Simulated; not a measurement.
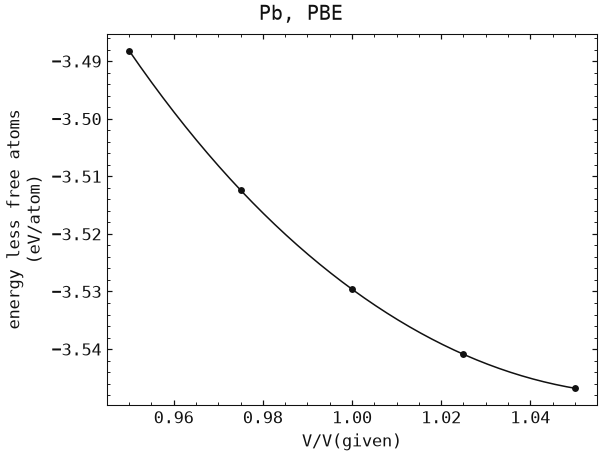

The plot gives the computed energy less free atoms against V/V(given) for Pb, space group Fm-3m (No. 225).

The given structure:
```cif
data_structure
_symmetry_space_group_name_H-M 'P 1'
_symmetry_Int_Tables_number 1
_cell_length_a 3.4928
_cell_length_b 3.4928
_cell_length_c 3.4928
_cell_angle_alpha 60.000
_cell_angle_beta 60.000
_cell_angle_gamma 60.000
_cell_volume 30.13
loop_
_atom_site_label
_atom_site_type_symbol
_atom_site_fract_x
_atom_site_fract_y
_atom_site_fract_z
_atom_site_occupancy
Pb1 Pb 0.00000 0.00000 0.00000 1
```

How it was computed, with an electronic-structure code: periodic Kohn-Sham DFT of a crystal at fixed atoms, scaled to the stated factor times the given cell, energy less spherical unpolarised free atoms. Level: PBE, no spin-orbit coupling.

```csv
setting,value
method,all-electron LAPW
relativity,scalar
k mesh,12×12×12
occupations,Fermi–Dirac
smearing width,0.05 eV
basis error target,0.25 (meV/atom)
nucleus,Gaussian
```

V(given) is 30.13 Å³/atom.

> Read off the course of the energy less free atoms.

It falls from −3.4882 eV/atom at V/V(given) 0.950 to −3.5468 eV/atom at 1.050.

Keep in mind: no spin-orbit coupling on heavy atoms; the volumes run don't bracket the minimum of the energy, so any equilibrium value is extrapolated.

Run times: 5 timed runs behind this took 9.7 to 15 s of wall time each (median 10 s), on one thread (processor not recorded). The program was a development build.
